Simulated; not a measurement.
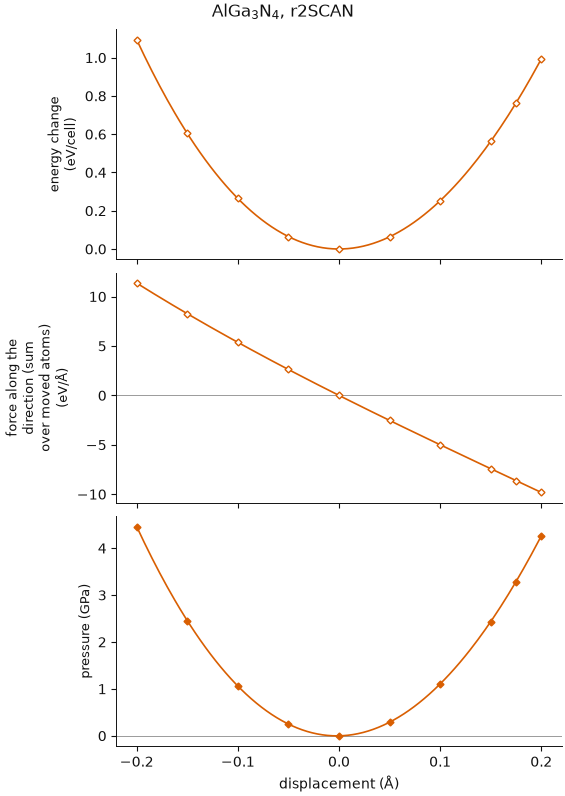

The figure shows the energy change, force along the direction (sum over moved atoms) and pressure against displacement for AlGa₃N₄, space group Pm (No. 6).

Starting cell:
```yaml
crystal:
  lattice:
    - [5.13892, 0.00000, 0.00002]
    - [0.00000, 3.16341, 0.00000]
    - [-0.00369, 0.00000, 5.47699]
  atoms:
    - { symbol: Al, position: [0.00058, 0.50000, 0.66730] }
    - { symbol: Ga, position: [0.49917, 0.50000, 0.33506] }
    - { symbol: Ga, position: [0.49925, 0.00000, 0.83146] }
    - { symbol: Ga, position: [0.99986, 0.00000, 0.16619] }
    - { symbol: N, position: [0.11941, 0.50000, 0.34060] }
    - { symbol: N, position: [0.11733, 0.00000, 0.82593] }
    - { symbol: N, position: [0.62024, 0.00000, 0.16619] }
    - { symbol: N, position: [0.63175, 0.50000, 0.66727] }
```

How it was computed, with an electronic-structure code: all atoms of one element of a crystal moved along a line, all else fixed, by plane-wave density functional theory with PAW datasets, free energies less that of the undisturbed cell, pressure positive in compression; scalar-relativistic. Level: r2SCAN, no spin polarisation.

```csv
setting,value
wave cutoff,500 eV
k mesh,6×8×4
occupations,Gaussian
smearing width,0.05 eV
k shift,"(0, 0, 0) (mesh steps)"
start,relaxed
moved element,N
direction,"(-0.814, 0, 0.5809) (Cartesian unit vector)"
```

Question: Is the starting structure at a minimum along this coordinate?

Answer: Yes: the energy rises on both sides of the starting structure, which is therefore a minimum along this path.

Question: Read off the course of the force along the direction (sum over moved atoms).

Answer: It falls from 11.4 eV/Å at displacement −0.200 Å to −9.8 eV/Å at 0.200 Å, and changes sign near 0.000 Å.

The computed values:

```
displacement (Å)  energy change (eV/cell)  force along the direction (sum over moved atoms) (eV/Å)  pressure (GPa)
          -0.200                     1.09                                                     11.4           4.461
          -0.150                     0.60                                                      8.3           2.455
          -0.100                     0.26                                                      5.4           1.060
          -0.050                     0.07                                                      2.6           0.249
           0.000                     0.00                                                      0.0          -0.002
           0.050                     0.06                                                     -2.5           0.289
           0.100                     0.25                                                     -5.0           1.105
           0.150                     0.56                                                     -7.4           2.433
           0.175                     0.76                                                     -8.6           3.286
           0.200                     0.99                                                     -9.8           4.263
```

Time and hardware: 10 of the runs behind this (r2SCAN single point; inputs of 8 atoms) needed 6.6 to 25 s of wall time each (median 20 s), on 2 threads of AMD EPYC 9R45 (Zen 5) or virtual AMD Turin (Zen 5). Launch command: `dft run input.yaml --threads 2 --pin off --max-ram 5120MiB --backend cpu --events-out ev --progress --plain --runs-dir out`. The hosts were shared, and the program was a development build.
